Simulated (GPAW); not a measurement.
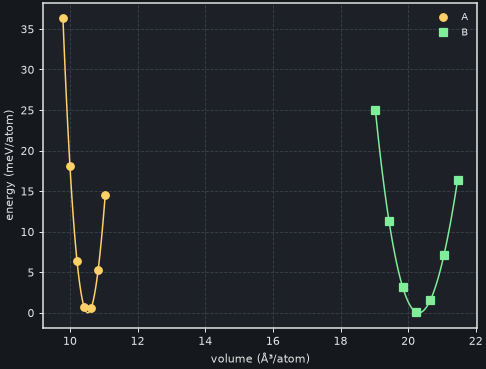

The figure compares two calculations of the energy against volume, each curve from its own zero. The first is for AlN, space group F-43m (No. 216).

The cell holds 2 atoms.

Method: PAW DFT in plane waves, on a grid or in atomic orbitals, no spin polarisation; energies at scaled volumes of the given cell, shape and fractions fixed, counted from the fit's minimum, third-order Birch-Murnaghan fit (GPAW 26.7.0). Level: PBE with D3(BJ).

- k mesh: 10×10×10
- occupations: Fermi–Dirac
- smearing width: 0.05 eV
- potentials: GPAW PAW data sets (gpaw data 1.2.1)
- wave cutoff: 800 eV
- program settings: basis pw

In the second, N is replaced by P on all its sites, which gives AlP in the same structure. The second calculation uses wave cutoff 600 eV and k mesh 8×8×8.

Which of A and B is the second calculation, and what did the change do?

Answer. B. The equilibrium volume rises from 10.53 to 20.31 Å³/atom (+93 %) and the bulk modulus falls from 201 to 89 GPa (−56 %).

V0 and the bulk modulus come from third-order Birch–Murnaghan fits.

Cost: of two timed runs behind this (PBE+D3(BJ) equation of state; inputs of 2 atoms), the shorter needed 70 s of wall time and the longer 88 s, on one thread of Arm Neoverse V1. The hosts were shared with other jobs, which can slow a run.
